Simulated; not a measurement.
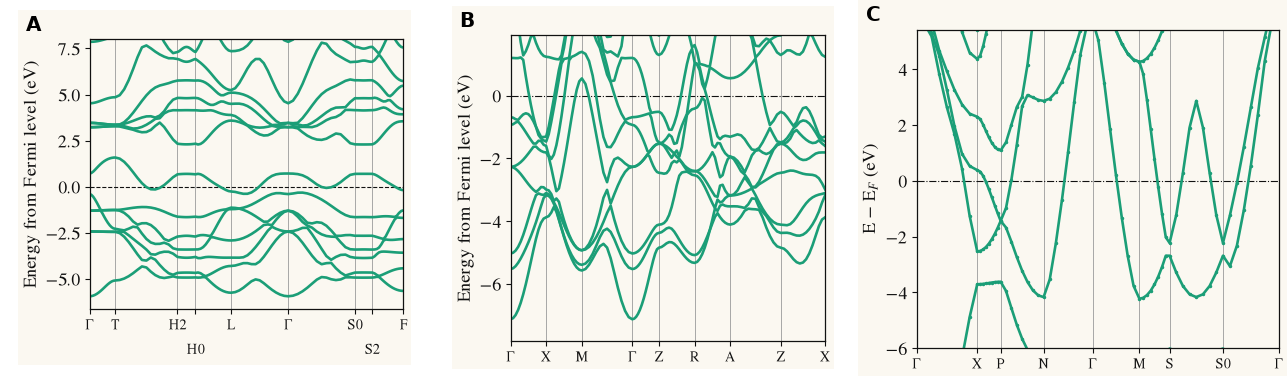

Three computed band structures (energies from the Fermi level, put mid-gap where there is a gap).

Match each plot to its system.
1. NbRh, space group P4/mmm (No. 123), 2 atoms in the cell; PBEsol, the program
2. TaS2, space group R3m (No. 160), 3 atoms in the cell; LDA, the program
3. Sn, space group I4/mmm, 1 atom in the cell; PBEsol, the program

Answer. A is 2 (TaS2: metal, path Γ–T–H2–H0–L–Γ–S0–S2–F); B is 1 (NbRh: metal, path Γ–X–M–Γ–Z–R–A–Z–X); C is 3 (Sn: metal, path Γ–X–P–N–Γ–M–S–S0–Γ).

Time and hardware: 3 timed runs behind this took 20 s to 4.6 min of wall time each, on one thread of Arm Neoverse V1 or Arm Neoverse V2. The hosts were shared, so the times are rough. The program was a development build.
